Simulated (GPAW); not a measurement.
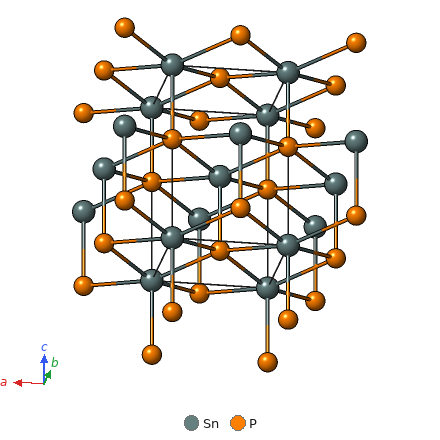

System SnP (space group I4mm, No. 107); source of the atomic positions: a cell listed in the Materials Project, as set up for an electronic-structure calculation.

Bonds are taken as P–Sn below 3.1 Å. The graph is simplified in the usual way: terminal and isolated atoms are pruned, two-connected atoms become edges.

> What kind of net remains, and which atoms are its nodes?

A uninodal 5-connected, three-periodic net: Sn and P are 5-connected nodes.

> Is the net interpenetrated?

It is a single net, without interpenetration.

> Give the point symbol of each node (shortest cycle at each angle).

Sn and P: 4^4.6^6.

Cost: a run of the PBE single point behind this (2 atoms in its input) needed 51 s on one thread of Arm Neoverse V1. The host was shared with other jobs.
